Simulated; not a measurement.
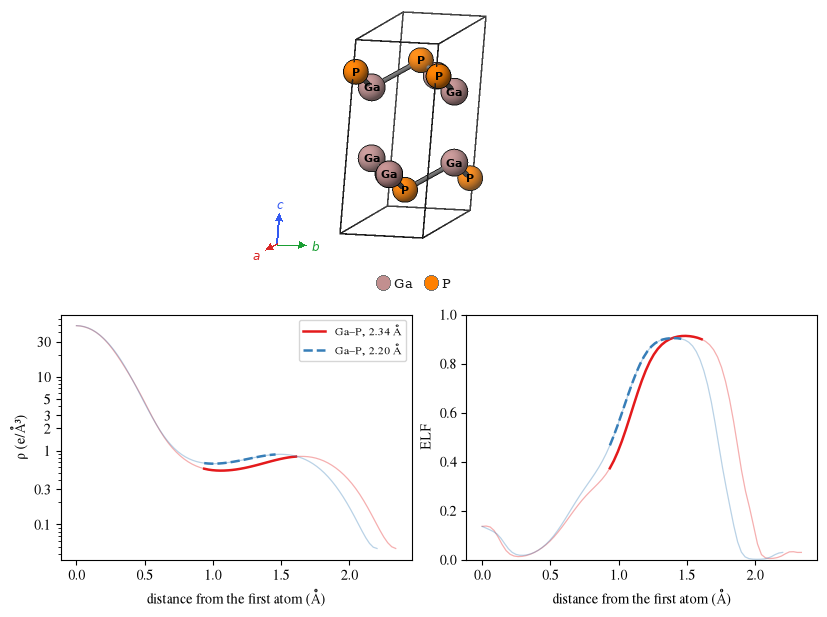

Figure 1: GaP. Valence electron density and electron localisation function along straight lines between neighbouring atoms. Thin, pale parts lie inside the atomic spheres. The structure is drawn too.

Space group C2/m; a structure from a database of computed crystals, not necessarily the ambient phase; changed on purpose from its base cell (strain +e along x and -e along y -0.0467, strain +e along z and -e/2 along x and y +0.1500); not relaxed (largest force 1.7 eV/Å); computed pressure about 7 GPa in this cell; PAW files of the earlier set (soft_1).

Theory: DFT LDA, scalar-relativistic, plane waves, PAW.

Core electrons are frozen (PAW), and the valence fields are smoothed inside the atomic spheres.

Compare the contacts.

Ga–P (2.34 Å): the density is about 0.56 e/Å³ at the midpoint; the ELF peaks at about 0.90 in the valence shell of P, 0.8 Å from its nucleus, and is about 0.75 at the midpoint.
Ga–P (2.20 Å): the density is about 0.69 e/Å³ at the midpoint; the ELF peaks at about 0.90 in the valence shell of P, 0.8 Å from its nucleus, and is about 0.70 at the midpoint.

Cost: the LDA single point behind this (4 atoms in its input) took 24 s (wall time) on one thread of Intel Xeon Platinum 8259CL (Skylake/Cascade Lake), with a peak memory of 0.56 GiB. The host was shared, so the time is rough. The program was a development build.
